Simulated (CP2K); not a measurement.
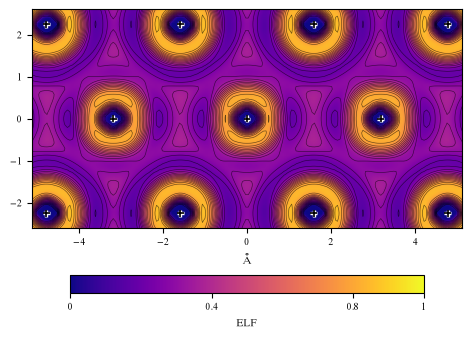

The ELF on a plane through atoms (crosses mark nuclei in the plane).

These are results of CP2K, Kohn-Sham DFT of a periodic cell, PBE, GTH-PBE with UZH-TZVP basis, not measurements.

Candidates:
A. NbRu, a = 3.18 Å, b = 3.18 Å, c = 3.18 Å, α = 90.00°, β = 90.00°, γ = 90.00°. Space group Pm-3m.
B. AgI, a = 6.47 Å, b = 6.47 Å, c = 6.47 Å, α = 90.00°, β = 90.00°, γ = 90.00°. Space group F-43m; computed pressure about 3 GPa in this cell.
C. Ge, a = 2.98 Å, b = 5.19 Å, c = 4.73 Å, α = 90.00°, β = 90.00°, γ = 90.00°. Space group Cmcm; a structure from a database of computed crystals, not necessarily the ambient phase; computed pressure about 5 GPa in this cell.

Which system is this?

Candidate A: NbRu on the (101) plane of the conventional cell, which holds Ru and Nb. Nb–Ru (2.76 Å): the ELF is about 0.25 at the midpoint; no shared electron pair shows on this line.

Timing: 3 timed runs behind this (PBE single point; inputs of 2 atoms) took 13 to 91 s of wall time each, on one thread of various AMD EPYC and Intel Xeon processors. Launch command of the longest: `OMP_NUM_THREADS=1 cp2k.psmp -i nbru_scf.inp -o nbru_scf.out`. The hosts were shared, so the times are rough.
